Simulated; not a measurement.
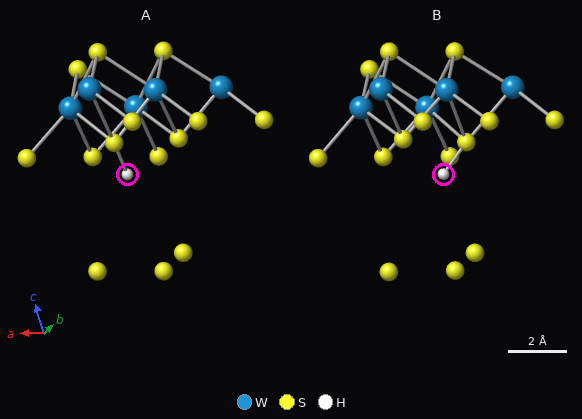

The two relaxed end points of a path for a defect cell of composition HW4S8 (13 atoms in the cell). Style: ball-and-stick. Shown: the atoms within 4.8 Å of the middle of the path, from a free direction. The moving atom is ringed, with any periodic copies. Bonds to atoms that aren't drawn are left out.

The calculation used an electronic-structure code, DFT PBE, scalar-relativistic, plane waves, PAW.

The input:
```yaml
crystal:
  lattice:
    - [3.187747326, -5.5213403304, 0.0]
    - [-3.187747326, -5.5213403304, 0.0]
    - [0.0, -3.6808935536, -7.4744493696]
  atoms:
    - { symbol: W, position: [0.5003177957, 0.5003784921, 1.0033314816], spin: 0.07 }
    - { symbol: W, position: [0.0033158199, 0.4997117363, 0.9957652807], spin: 0.01 }
    - { symbol: W, position: [0.4997059573, 0.0033314582, 0.9957665895], spin: 0.01 }
    - { symbol: W, position: [0.0005562199, 0.0005650068, 0.9987986842] }
    - { symbol: S, position: [0.9050779133, 0.9050825758, 0.7866271192] }
    - { symbol: S, position: [0.4031470948, 0.9018347876, 0.7887311525] }
    - { symbol: S, position: [0.9017704894, 0.4031783527, 0.7887538388] }
    - { symbol: S, position: [0.3971812479, 0.3971519414, 0.7730256109], spin: 0.01 }
    - { symbol: S, position: [0.7640695098, 0.7640607229, 0.2071321889] }
    - { symbol: S, position: [0.2651199872, 0.765474144, 0.2098568331] }
    - { symbol: S, position: [0.7654465484, 0.2651249805, 0.2098542585] }
    - { symbol: S, position: [0.264467957, 0.2644832352, 0.2073241267] }
    - { symbol: H, position: [0.3517161547, 0.3516200473, 0.6355629664], spin: 0.02 }
basis:
  ecutwfc: 420
  xc_grid: 2
kpoints:
  mp_grid: { grid: [3, 3, 3], shift: [0.0, 0.0, 0.0] }
hamiltonian:
  xc: pbe
scf:
  occupations: { method: gaussian, width: 0.02 }
output:
  forces: true
magnetization:
  spin_polarized: true
neb:
  images: 5
  f_tol: 0.05
  max_iterations: 70
  order_check: false
  final_atoms:
    - { symbol: W, position: [0.4959722306, 0.5003177957, 1.0033314816] }
    - { symbol: W, position: [0.001195995, 0.4997059573, 0.9957665895] }
    - { symbol: W, position: [0.5000800891, 0.0005562199, 0.9987986842] }
    - { symbol: W, position: [0.0012071631, 0.0033158199, 0.9957652807] }
    - { symbol: S, position: [0.9032123918, 0.9050779133, 0.7866271192] }
    - { symbol: S, position: [0.4062973191, 0.9017704894, 0.7887538388] }
    - { symbol: S, position: [0.9326411997, 0.3971812479, 0.7730256109] }
    - { symbol: S, position: [0.4062869652, 0.4031470948, 0.7887311525] }
    - { symbol: S, position: [0.7647375784, 0.7640695098, 0.2071321889] }
    - { symbol: S, position: [0.2595742126, 0.7654465484, 0.2098542585] }
    - { symbol: S, position: [0.7637246811, 0.264467957, 0.2073241267] }
    - { symbol: S, position: [0.2595490358, 0.2651199872, 0.2098568331] }
    - { symbol: H, position: [0.1611008316, 0.3517161547, 0.6355629664] }
```

Run as
```bash
dft run input.yaml --threads 4 --pin off --max-ram 10240MiB --backend cpu --events-out ev --progress --plain --runs-dir out
```

> What barrier does the band find between them, and by what path?

The barrier is about 0.260 eV in both directions, with image 3 at the top; the ends have the same energy. The H atom travels furthest, 1.21 Å from end to end, along −a, on a path that bends up to 0.28 Å away from the straight line. At the highest image its nearest neighbour (S) is 1.75 Å away, against 1.44 Å at the start, and the surrounding atoms stand up to 0.07 Å off the mean of their end positions. Breaking: H–S (1.44 → 2.56 Å). Forming: H–S (2.56 → 1.44 Å). The band converged in 6 iterations, with a climbing image at the top.

Energies of the converged images:

| image | path (Å) | E (eV) |
| --- | --- | --- |
| 0 | 0.00 | 0.000 |
| 1 | 0.24 | 0.029 |
| 2 | 0.48 | 0.135 |
| 3 | 0.72 | 0.260 |
| 4 | 0.96 | 0.135 |
| 5 | 1.19 | 0.029 |
| 6 | 1.43 | 0.000 |

The geometry at the top of the path:

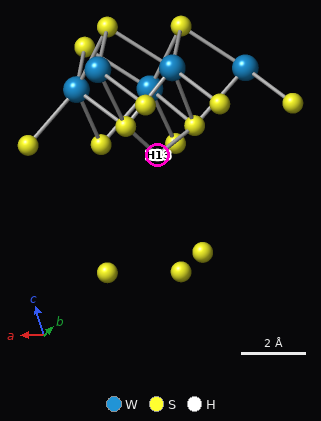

Limits of the set-up: the periodic images lie only 6.4 Å apart, so the values are limited by the cell's size.

Cost: 9.5 min on 4 threads of Intel(R) Xeon(R) 6975P-C (Granite Rapids) (shared host), peak memory 2.9 GiB.
